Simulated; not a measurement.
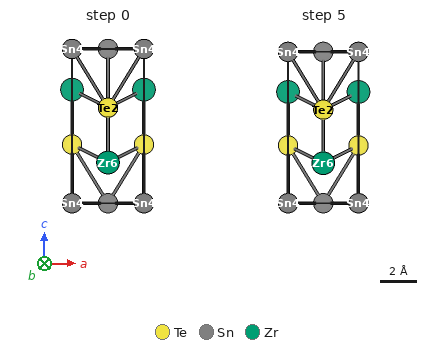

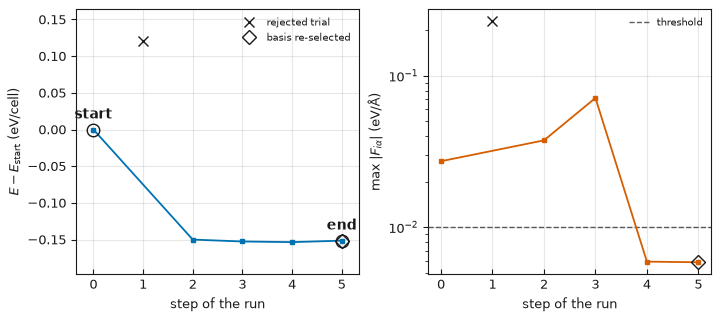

First and last geometry of a relaxation of solid ZrSnTe (set up in P4/nmm), with the history of the run. A ball-and-stick model of the cell of the calculation, seen along the b axis.

The run lets cell and atoms move.

All numbers below come from an electronic-structure code, Kohn-Sham DFT of a periodic cell, LDA, built-in PAW.

Input
```yaml
crystal:
  lattice:
    - [4.09707926, 0.0, 0.0]
    - [0.0, 4.09707926, 0.0]
    - [0.0, 0.0, 8.78583658]
  atoms:
    - { symbol: Te, position: [0.0, 0.5, 0.38058654] }
    - { symbol: Te, position: [0.5, 0.0, 0.61941346] }
    - { symbol: Sn, position: [0.5, 0.5, 0.0] }
    - { symbol: Sn, position: [0.0, 0.0, 0.0] }
    - { symbol: Zr, position: [0.0, 0.5, 0.73643463] }
    - { symbol: Zr, position: [0.5, 0.0, 0.26356537] }
hamiltonian:
  xc: lda
  pseudopotentials: { kind: paw }
kpoints:
  mp_grid: { grid: [7, 7, 3] }
scf:
  occupations: { method: fermi_dirac, width: 0.05 }
output:
  forces: true
  stress: true
  eigenvalues: true
relax:
  f_tol: 0.01
  max_steps: 40
  cell: { stress_tol: 0.05 }
```

Run as
```bash
dft run input.yaml --threads 2 --pin off --max-ram 5632MiB --backend cpu --events-out ev --progress --plain --runs-dir out
```

Did the run converge, and what did it change?

It converged. Over 3 accepted moves (5 points after the start) the energy falls by 0.151 eV per cell of the calculation. Largest force component: 0.027 eV/Å at the start, 0.0059 eV/Å at the end. The pressure goes from −5.24 to 0.00 GPa. The line search rejected the trial step at point 1 of the run, counted from 0. At 1 point the geometry stayed and the basis and grid were re-selected for the new cell (energy shift of 2.0 meV per cell of the calculation at most each time). The largest moves relative to the cell, 0.008 Å, are those of Te atoms. By element the largest moves are Te 0.008 Å, Zr 0.007 Å. Sn stays in place. The volume changes by −5.9 %, with a = b 4.097 → 4.012 Å (−2.1 %), c 8.786 → 8.619 Å (−1.9 %). Among the contacts that change: Te–Zr 3.126 → 3.052 Å, Sn–Te 3.921 → 3.852 Å, Te–Zr 3.074 → 3.012 Å, Sn–Sn 2.897 → 2.837 Å. The space group stays P4/nmm (No. 129). At step 1 the optimiser overshot: the energy rose above the start, and later steps came back.

Time and hardware: a run of the LDA cell relaxation behind this (6 atoms in its input) took 43 s of wall time on 2 threads of Arm Neoverse V1, with a peak memory of 0.5 GiB. The host was shared with other jobs. The program was a development build.
